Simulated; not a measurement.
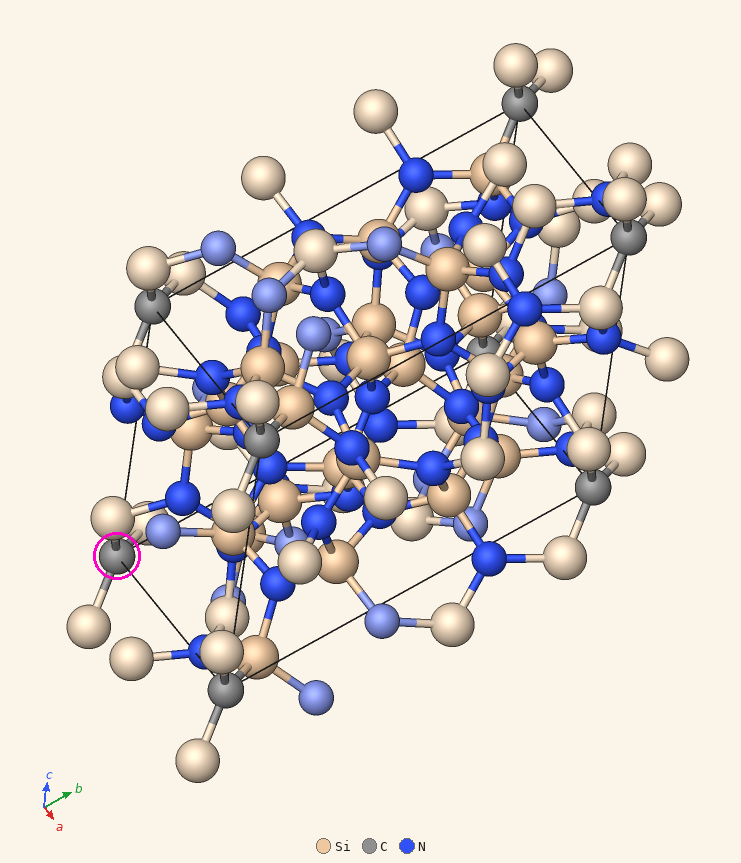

The structure above is drawn in ball-and-stick style and viewed slightly off an axis. The lines enclose the simulation cell; boundary atoms appear with their images. Bonds that leave the box are completed with the atoms at their other ends, in fainter colours.

The composition is Si₂₄CN₃₁.

> Which atoms are bonded to N?

Three Si.

> Give the element and the coordination of the marked atom.

It is the only carbon atom in the cell, bonded to three Si in a trigonal planar arrangement.

> Is the bonded network molecular, chain-like, layered or three-dimensional?

The bonds build a three-dimensional framework.

The model was built from a structure as deposited in the Crystallography Open Database, repeated into a supercell with a point defect put in. The atoms were relaxed in a fixed cell with the program, DFT, PBE, plane-wave PAW, scalar-relativistic.

At this level of theory the cell isn't at rest (compressed, at 4 GPa), so its distances can differ from those at equilibrium, the more so the softer the solid.

Cost: the run behind this (56 atoms in its input) took 6.3 min on one thread of Intel Xeon Platinum 8259CL (Skylake/Cascade Lake), with a peak memory of 1.6 GiB. The host was shared, so the time is rough. The program was a development build.
